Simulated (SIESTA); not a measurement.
System: Ti₂O, space group P-3m1 (No. 164).

Structure:
```
Ti O
1.0
     2.91940    0.00000    0.00000
    -1.45970    2.52827    0.00000
     0.00000    0.00000    4.71300
Ti O
2 1
Cartesian
  0.0000 1.6855 3.3993
  1.4597 0.8428 1.3137
  0.0000 0.0000 0.0000
```

How it was computed, with SIESTA 5.4.2: DFT in numerical atomic orbitals with pseudopotentials, no spin polarisation; energies at scaled volumes of the given cell, shape and fractions fixed, counted from the fit's minimum, third-order Birch-Murnaghan fit. Level: PBEsol.

k mesh 10×10×6; occupations Fermi–Dirac; smearing width 0.05 eV; potentials PseudoDojo 0.4 standard, converted to PSML, two zetas on semicore shells; program settings basis DZP, mesh cutoff 800 Ry.

Describe the result: the energy against volume. The volume takes the values 10.90, 11.13, 11.36, 11.60, 11.83, 12.06, 12.29 Å³/atom.

A third-order Birch–Murnaghan fit gives V0 = 11.92 Å³/atom, B0 = 201 GPa and B′ = 4.1. The energy is 64.11 meV/atom at volume 10.90 Å³/atom and 6.82 meV/atom at 12.29 Å³/atom; the lowest computed point is at volume 11.83 Å³/atom (0.47 meV/atom).

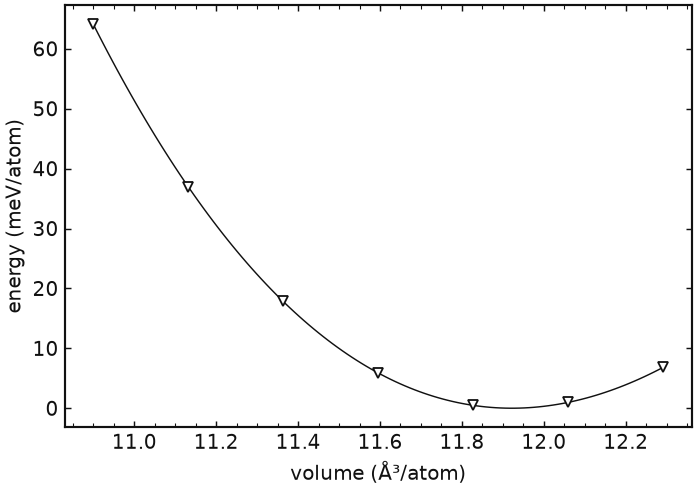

Limits of the calculation: mulliken charges mean little with such far-reaching orbitals; the atomic fractions, and in a volume scan the shape, are frozen while scaling, which makes layered, chain and framework solids too stiff.

Wall time of the runs with 3 atoms in the input, where recorded: PBEsol single point (6 runs), 80 to 92 s each; PBEsol equation of state, 9.8 min. They ran on one thread of Intel Xeon 6975P-C (Granite Rapids). Each time covers all that its run computed. The hosts were shared, so the times are rough.
